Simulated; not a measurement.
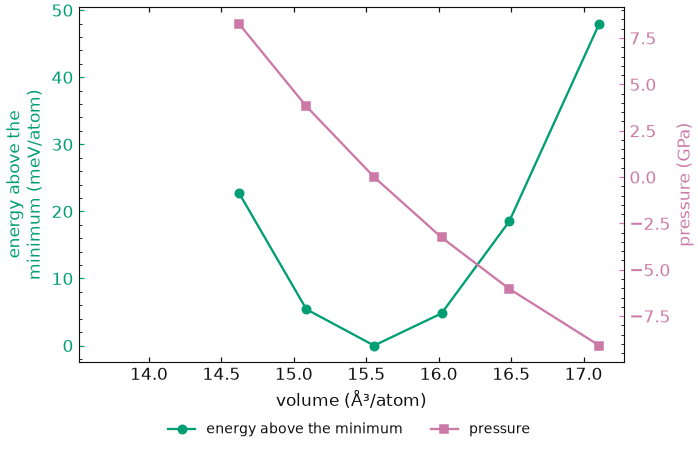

Plotted: energy above the minimum and pressure against volume for Al₆Ru, space group Cmcm (No. 63).

Cell as given: a = 4.956 Å, b = 4.956 Å, c = 8.941 Å, α = 90.00°, β = 90.00°, γ = 82.49°; 14 atoms.

How it was computed, with an electronic-structure code: third-order Birch-Murnaghan fit to density functional energies at scaled volumes of the given relaxed cell, shape and atoms relaxed at each volume (as far as symmetry leaves them free); energies count from the fitted minimum; plane waves with PAW datasets, Γ-centred k mesh. Level: PBEsol, no spin polarisation.

- wave cutoff: 420 eV
- k mesh: 8×8×4
- occupations: Gaussian
- smearing width: 0.1 eV

The points at volume 13.687 Å³/atom and 14.154 Å³/atom are left out of the plot. What values does the calculation give there?

```csv
volume (Å³/atom),energy above the minimum (meV/atom),pressure (GPa)
13.687,102.2,19.60
14.154,54.3,13.49
```

Cost: 8 of the runs behind this (inputs of 14 atoms) took 18 to 24 s of wall time each (median 21 s), on 4 threads of AMD EPYC 9R45 (Zen 5) or Intel Xeon 6975P-C (Granite Rapids). The hosts were shared, so the times are rough. The program was a development build.
